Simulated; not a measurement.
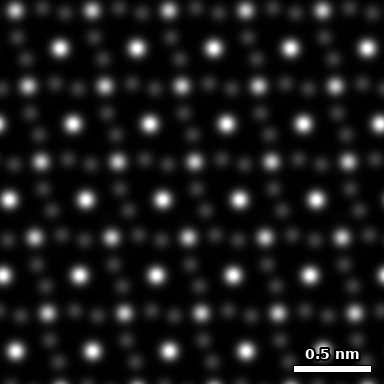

Z-contrast image of SrLi2GeS4 (I-42m, No. 121) along [100]. The image is simulated as a sum over atoms of Z^1.7, blurred by a 0.88 Å probe (no channelling). The probe carries 25 % of its weight in a tail 2.5 times as wide.

One planar defect was built into the perfect crystal by geometry alone, without relaxation. Host structure: coordinates from a relaxation with DFT, PAW plane waves, r2scan.

Q: Where does the periodic pattern break, and how?

A planar fault (a stacking fault or antiphase boundary) runs horizontally about 15 Å below the top edge. The part above it is shifted along the boundary by 1/4 of the 5.09 Å repeat of the rows (1.3 Å to the right, the same as 3.8 Å to the left); both parts keep the same orientation.

Timing: the run behind this (8 atoms in its input) needed 93 s (wall time) on 2 threads of Arm Neoverse V1, with a peak memory of 0.89 GiB. The host was shared with other jobs. The program was a development build.
